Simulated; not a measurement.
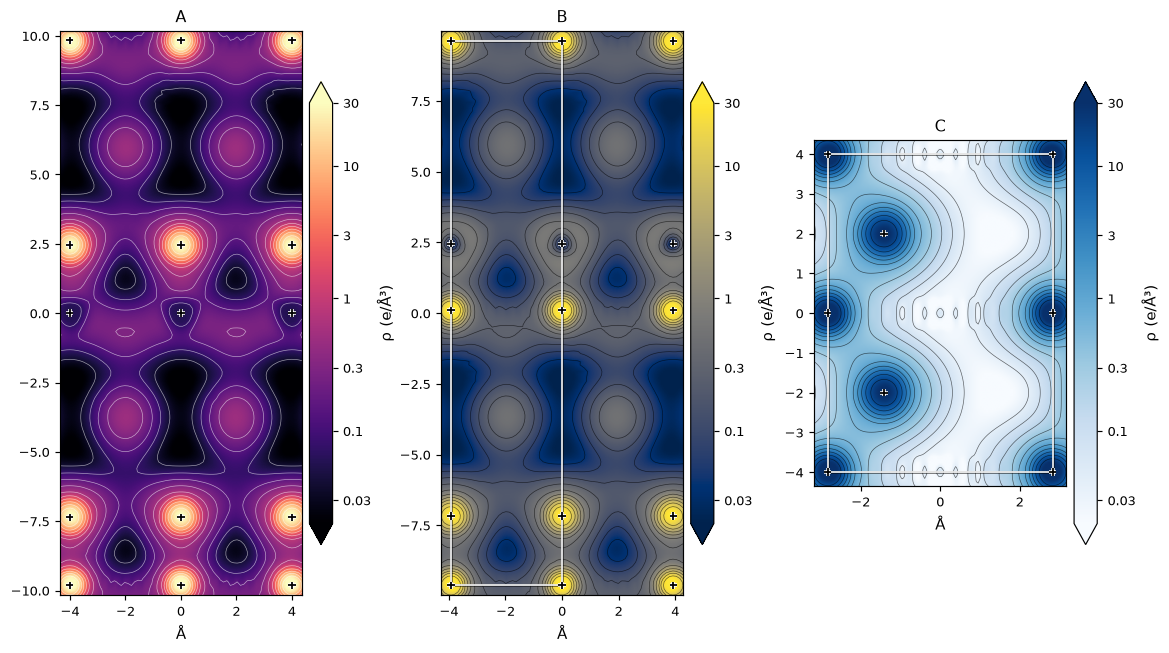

The valence electron density of 3 systems, each on a plane through atoms (crosses mark nuclei in the plane).

Computed with DFT r2SCAN, scalar-relativistic, plane waves, PAW.

System 1: Ga$_{2}$AsP, the (010) plane of the conventional cell. Space group R3m; a structure from a database of computed crystals, not necessarily the ambient phase.

```xyz
12
Lattice="3.9302 0.0000 0.0000 -1.9651 3.4037 0.0000 0.0000 0.0000 19.2518" Properties=species:S:1:pos:R:3 pbc="T T T"
Ga    1.9651    1.1345    6.3702
Ga    0.0000    2.2691   12.7874
Ga    0.0000    0.0000   19.2048
Ga    0.0000    2.2691    3.2566
Ga    0.0000    0.0000    9.6738
Ga    1.9651    1.1345   16.0910
P     0.0000    2.2691    5.6156
P     0.0000    0.0000   12.0328
P     1.9651    1.1345   18.4500
As    0.0000    0.0000    2.4051
As    1.9651    1.1345    8.8225
As    0.0000    2.2691   15.2397
```

System 2: AlGaAs$_{2}$, the (100) plane of the conventional cell. Space group R3m; a structure from a database of computed crystals, not necessarily the ambient phase.

```
Al Ga As
1.0
     4.01181    0.00000    0.00000
    -2.00591    3.47433    0.00000
     0.00000    0.00000   19.65075
Al Ga As
3 3 6
Direct
  0.66667 0.33333 0.33303
  0.33333 0.66667 0.66637
  0.00000 0.00000 0.99970
  0.33333 0.66667 0.16688
  0.00000 0.00000 0.50021
  0.66667 0.33333 0.83354
  0.00000 0.00000 0.12486
  0.66667 0.33333 0.45820
  0.33333 0.66667 0.79153
  0.33333 0.66667 0.29190
  0.00000 0.00000 0.62523
  0.66667 0.33333 0.95856
```

System 3: GaAs, the (110) plane of the conventional cell. Space group F-43m.

```
Ga As
1.0
     5.65370    0.00000    0.00000
     0.00000    5.65370    0.00000
     0.00000    0.00000    5.65370
Ga As
4 4
Direct
  0.00000 0.50000 0.50000
  0.50000 0.00000 0.50000
  0.50000 0.50000 0.00000
  0.00000 0.00000 0.00000
  0.75000 0.25000 0.25000
  0.25000 0.75000 0.25000
  0.25000 0.25000 0.75000
  0.75000 0.75000 0.75000
```

Q: Which map belongs to which system?

A: Panel A is system 2, AlGaAs$_{2}$: the plane holds Al, Ga and As. Al–As (2.46 Å): ρ is about 0.49 e/Å³ halfway. Panel B is system 1, Ga$_{2}$AsP: the plane holds Ga, P and As. Ga–P (2.36 Å): the density is about 0.55 e/Å³ at the midpoint. Panel C is system 3, GaAs: the plane holds Ga and As. Ga–As (2.45 Å): ρ is about 0.51 e/Å³ halfway.

Wall time of the runs: r2SCAN single point (2 runs, 4 to 8 atoms), 60 s to 2.6 min each; r2SCAN cell relaxation (4 atoms), 2.3 min. They ran on one thread of AMD EPYC (Zen 3) or Intel Xeon 6975P-C (Granite Rapids). Launch command: `dft run input.yaml --threads 1 --pin off --max-ram 2560MiB --backend cpu --events-out ev --progress --plain --runs-dir out`. The times give a sense of scale, and aren't a controlled comparison. The hosts were shared, and the program was a development build.
